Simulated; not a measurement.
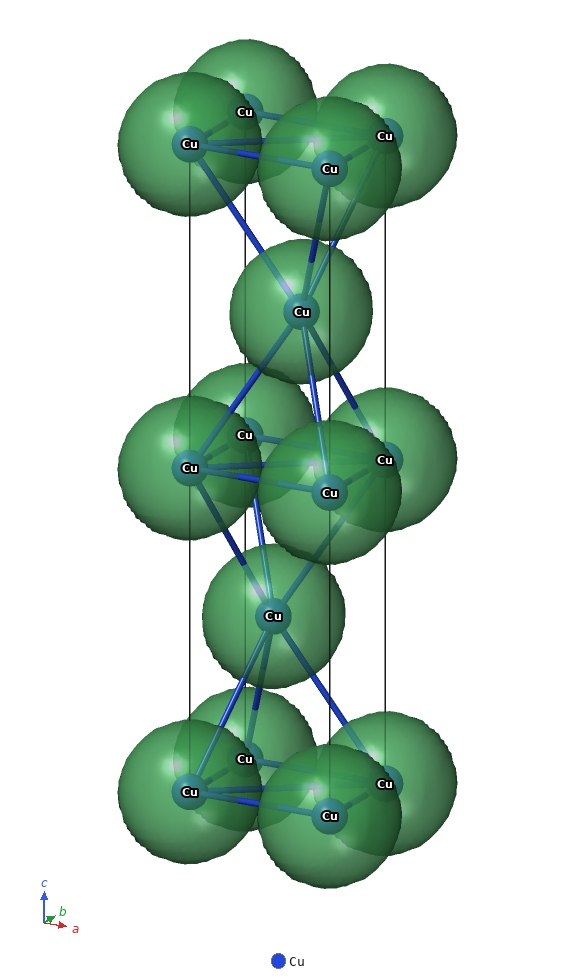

Figure. Cu. Isosurface of the valence pseudo-density at 0.6 e/Å³ (green), seen slightly off an axis. Sticks mark near contacts.

Space group P6₃/mmc; a cell that goes back to a database of computed crystals (as listed there, or changed since), not necessarily the ambient phase; computed without spin polarisation.

Theory: DFT r2SCAN, scalar-relativistic, plane waves, PAW.

Core electrons are frozen (PAW), and the valence fields are smoothed inside the atomic spheres.

Input file:

```
crystal:
  lattice:
    - [2.5293395076, 0.0, 0.0]
    - [-1.2646697538, 2.1904722684, 0.0]
    - [0.0, 0.0, 8.2639398547]
  atoms:
    - { symbol: Cu, position: [0.0, 0.0, 0.0] }
    - { symbol: Cu, position: [0.3333333333, 0.6666666667, 0.25] }
    - { symbol: Cu, position: [0.0, 0.0, 0.5] }
    - { symbol: Cu, position: [0.6666666667, 0.3333333333, 0.75] }
basis:
  ecutwfc: 500
kpoints:
  mp_grid: { grid: [18, 18, 4] }
hamiltonian:
  xc: r2scan
scf:
  occupations: { method: gaussian, width: 0.15 }
output:
  forces: true
  stress: true
  eigenvalues: true
  write_density: true
  write_potential: true
  elf: true
  volumetric_format: npy
```

Run with:

```sh
dft run input.yaml --threads 2 --pin off --max-ram 5120MiB --backend cpu --events-out ev --progress --plain --runs-dir out
```

Below, planes, directions and counts refer to the conventional cell (a = 2.53 Å, b = 2.53 Å, c = 8.26 Å, α = 90.00°, β = 90.00°, γ = 120.00°).

**How is the density connected at this value?**

At this value the density breaks into separate islands; it holds about 85 % of the electrons treated as valence (semicore included). It bridges none of the near contacts. It is pinched off along the sampled Cu–Cu (2.53 Å) contacts. On the grid the lowest density along these lines, outside the cores, is 0.28 e/Å³ (Cu–Cu, 2.53 Å).

**Metal or insulator at this level of theory?**

It is metallic or semimetallic at this level of theory: no gap opens.

Time and hardware: the r2SCAN single point behind this (4 atoms in its input) took 11 s (wall time) on 2 threads of Intel Xeon Platinum 8488C (Sapphire Rapids), with a peak memory of 0.65 GiB. The host was shared, and the program was a development build.
